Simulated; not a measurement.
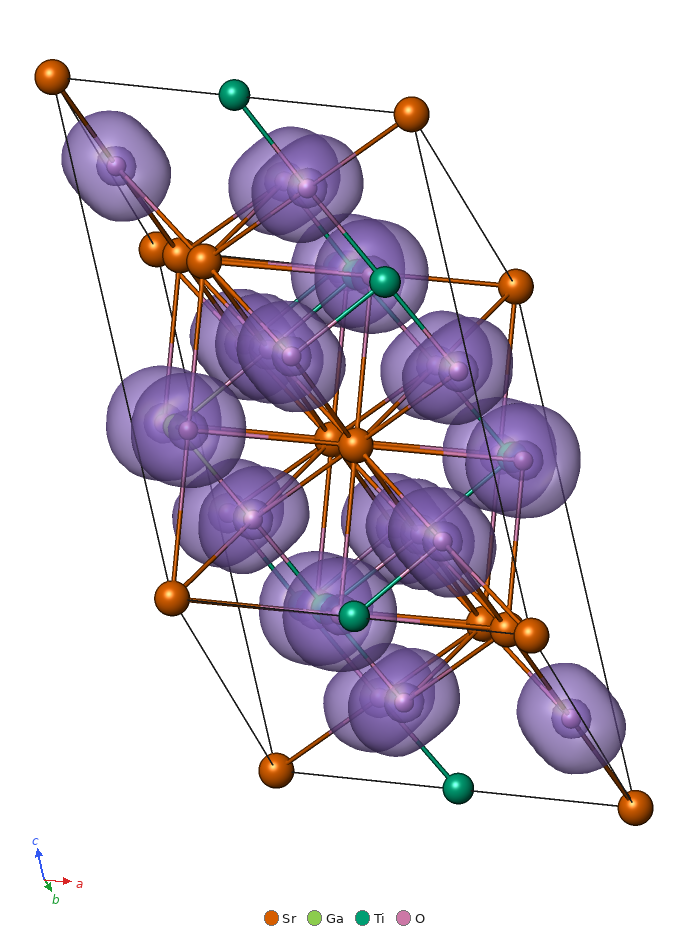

*Sr7Ti6GaO21 (cell with a defect). Isosurface of the electron localisation function at 0.65 (purple), seen at an oblique angle. Core shells and regions of very low density are left out. Sticks mark near contacts.*

The program warned that a starting moment wasn't kept; spin-polarised, but the moments vanished.

All numbers below come from DFT PBEsol, scalar-relativistic, plane waves, PAW.

In a PAW calculation such maps are meaningful between the atoms, not at the nuclei.

Identify the bonds, lone pairs and shells in this picture.

Answer. The ELF exceeds this value in 21 regions wrapped around O (the valence shell of each), counted in one cell of 35 atoms. Any copies at cell faces, edges or corners count once. Profiles from the grid: Ti–O (1.89 Å): the ELF peaks at about 0.80 in the valence shell of O, 0.6 Å from its nucleus, and is about 0.20 at the midpoint; no shared electron pair shows on this line. Ga–O (1.96 Å): the ELF peaks at about 0.80 in the valence shell of O, 0.6 Å from its nucleus, and is about 0.30 at the midpoint.

Does the calculation make it a metal, or give it a gap?

Answer. It has no gap at the Fermi level in this calculation.

Run time: the PBEsol relaxation behind this (35 atoms in its input) took 2 min of wall time on 8 threads of Arm Neoverse V1, with a peak memory of 2.7 GiB. Launch command: `dft run input.yaml --threads 8 --pin off --max-ram 16384MiB --backend cpu --events-out ev --progress --plain --runs-dir out`. The host was shared with other jobs. The program was a development build.
